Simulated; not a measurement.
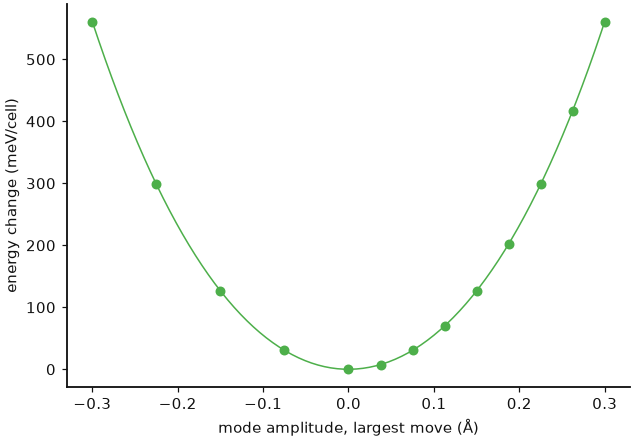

The figure shows the energy change against mode amplitude for ZrO₂, space group P4_2/mnm (No. 136).

Structure:
```xyz
6
Lattice="4.8677 0.0000 0.0000 0.0000 4.8677 0.0000 0.0000 0.0000 3.2570" Properties=species:S:1:pos:R:3 pbc="T T T"
Zr    0.0000    0.0000    0.0000
Zr    2.4338    2.4338    1.6285
O     3.3793    1.4883    0.0000
O     0.9455    0.9455    1.6285
O     3.9221    3.9221    1.6285
O     1.4883    3.3793    0.0000
```

Displacement pattern for amplitude 1 (x, y, z for each atom, in the order of the cell):
```csv
atom,x,y,z
Zr1,0.00,0.00,1.00
Zr2,0.00,0.00,-1.00
O3,0.00,0.00,-0.33
O4,0.00,0.00,0.33
O5,0.00,0.00,0.33
O6,0.00,0.00,-0.33
```

Computed with an electronic-structure code: a normal mode of the cell frozen into a crystal at growing amplitude, by plane-wave density functional theory with PAW datasets, free energies less that of the undisturbed cell, pressure positive in compression; scalar-relativistic. Level: r2SCAN, no spin polarisation.

- wave cutoff: 500 eV
- k mesh: 6×6×8
- occupations: Gaussian
- smearing width: 0.05 eV
- k shift: (0, 0, 0) (mesh steps)
- start: relaxed

The points at mode amplitude −0.225, −0.075, 0.15 and 0.3 follow from computed ones by symmetry.

From this curve and the settings, what does the calculation give for the force along the mode, pressure and gap on the k mesh at the same points?

The force along the mode falls from 4.17 eV/Å at mode amplitude −0.3000 Å to −4.17 eV/Å at 0.3000 Å, and changes sign near 0.000 Å. The pressure goes from 3.370 GPa at mode amplitude −0.3000 Å to 3.370 GPa at 0.3000 Å, not monotonically, with a low of 0.021 GPa at 0.0000 Å. The gap on the k mesh stays open and runs from 4.519 eV at mode amplitude −0.3000 Å to 4.519 eV at 0.3000 Å, with its least value, 4.128 eV, at 0.0000 Å.

```tsv
mode amplitude, largest move (Å)	force along the mode (eV/Å)	pressure (GPa)	gap on the k mesh (eV)
-0.3000	4.17	3.370	4.519
-0.2250	2.86	1.823	4.358
-0.1500	1.76	0.792	4.238
-0.0750	0.83	0.209	4.162
0.0000	0.00	0.021	4.128
0.0375	-0.41	0.068	4.137
0.0750	-0.83	0.209	4.162
0.1125	-1.27	0.449	4.195
0.1500	-1.76	0.792	4.238
0.1875	-2.28	1.247	4.293
0.2250	-2.86	1.823	4.358
0.2625	-3.49	2.527	4.434
0.3000	-4.17	3.370	4.519
```

Time and hardware: 9 of the runs behind this (r2SCAN single point; inputs of 6 atoms) took 7.4 to 11 s of wall time each (median 8.4 s), on 2 threads of AMD EPYC 7R32 (Zen 2) or Intel Xeon Platinum 8488C (Sapphire Rapids). Launch command: `dft run input.yaml --threads 2 --pin off --max-ram 5120MiB --backend cpu --events-out ev --progress --plain --runs-dir out`. The hosts were shared, and the program was a development build.
